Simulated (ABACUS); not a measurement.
## Geometry relaxation of KCl (part 3 of 3)

Continued. System: KCl (Fm-3m, 2 atoms in the cell). Method: Kohn-Sham DFT of a periodic cell, BLYP, SPMS ONCV 1.0 PBE, no spin polarisation (ABACUS 3.10.1); cutoff 1360.57 eV, 6×6×6 k-mesh, fermi-dirac of 0.05 eV. The structure derives from an entry of the Crystallography Open Database.

Geometry of the input (Å; fractional positions):
```
0.0000  3.1465  3.1465
3.1465  0.0000  3.1465
3.1465  3.1465  0.0000
K  0.0000  0.0000  0.0000
Cl 0.5000  0.5000  0.5000
```

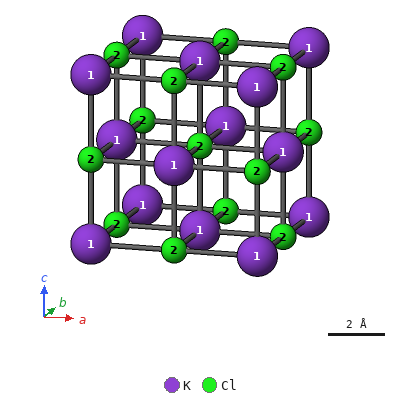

The structure as given in the input (ball-and-stick view of the cell 4 times as large as that of the calculation, set on its symmetry axes, seen slightly off an axis; atoms are numbered from 1 in the order of the input).

Launch command:
```bash
OMP_NUM_THREADS=1 python run_abacus.py > log
```

### Summary

| quantity | value |
| --- | --- |
| outcome | converged |
| space group (tolerance 0.01 Å) | Fm-3m (225) |
| electrons treated | 16 |
| free energy | −1260.3038 eV |
| Fermi energy | 2.183 eV |
| gap on the k-point mesh | 4.94 eV |
| pressure | 0.00 GPa |
| final volume | 67.25 Å³ |
| largest force (length of the vector) at the end | under 0.001 eV/Å |
| final cell | a = 4.565 Å, b = 4.565 Å, c = 4.565 Å, α = 60.00°, β = 60.00°, γ = 60.00° |
| hardware | 4 threads of AMD EPYC (Zen 3), 16 GiB of memory available, shared host |
| wall time | 91 s (CPU time 5.5 min) |
| peak memory | 0.44 GiB |

### Remarks

Points of doubt noted for this run: home made orbitals.
